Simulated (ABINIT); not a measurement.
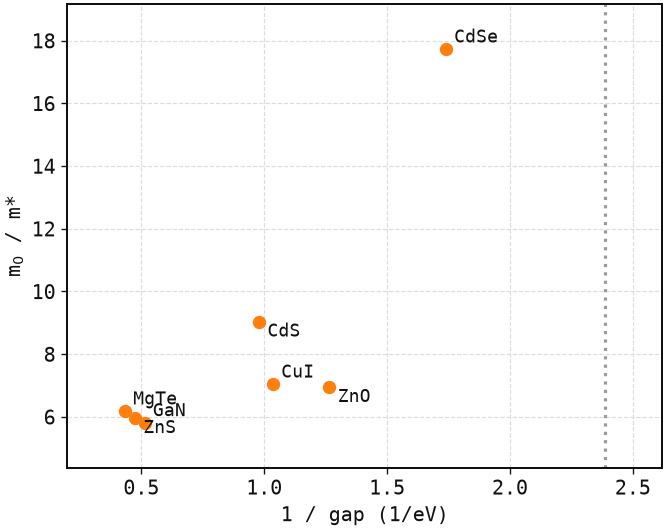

Inverse electron mass at the conduction-band bottom at Γ (harmonic mean of the principal masses, from density-functional perturbation theory in ABINIT) against the inverse direct gap on the same cell, functional and potentials, for wurtzite compounds. No spin polarisation, no spin-orbit coupling; potentials: PseudoDojo NC SR LDA v0.4.1 standard and PseudoDojo NC SR PBEsol v0.4.1 standard.

| compound | functional | a (Å) | gap at Γ (eV) | m*/m0 |
| --- | --- | --- | --- | --- |
| CdSe | PBEsol | 4.300 | 0.575 | 0.056 |
| ZnO | LDA | 3.249 | 0.790 | 0.144 |
| CuI | PBEsol | 4.310 | 0.966 | 0.142 |
| CdS | LDA | 4.077 | 1.021 | 0.111 |
| GaN | PBEsol | 3.180 | 1.948 | 0.172 |
| ZnS | PBEsol | 3.811 | 2.110 | 0.168 |
| MgTe | LDA | 4.520 | 2.309 | 0.162 |

Question: GaAs (PBEsol, a = 3.991 Å) has a gap of 0.419 eV (dotted line). Estimate its electron mass.

Answer: The two-band k·p rule m0/m* = 1 + Ep/Eg turns each pair into an energy Ep: CdSe 9.6, ZnO 4.7, CuI 5.8, CdS 8.2, GaN 9.4, ZnS 10.5 and MgTe 12.0 eV, with a median of 9.4 eV. Ep varies from compound to compound, so the gap fixes the mass only roughly. With the median, m*/m0 = 1/(1 + 9.4/0.419) = 0.043. The run gives 0.0278 (Ep = 14.7 eV), so the estimate is 54 % high.

This Ep is only what the two-band rule gives at this level of theory; tabulated Kane energies are larger. An understated gap makes such a mass too light. Spin-orbit coupling is left out, which matters for I, Te, Se and As. The usual form of GaAs is zincblende. ZnO: the cell was built from a pattern and not relaxed, so its bond lengths can be off. The usual form of CuI is zincblende. The usual form of ZnS is zincblende, though both occur.

Cost: 16 timed runs behind this (inputs of 4 atoms) took 36 s to 21 min of wall time each (median 3.9 min), on 1 to 4 threads or MPI ranks of various AMD EPYC, Arm Neoverse and Intel Xeon processors. Among them: LDA single point (3 runs), 53 s to 3.1 min each on one thread; PBEsol single point (5 runs), 36 s to 5.9 min each on 1 to 4 threads or MPI ranks. Launch command of the longest: `abinit run.abi > log 2>&1`. Each time covers all that its run computed. The hosts were shared, so the times are rough.
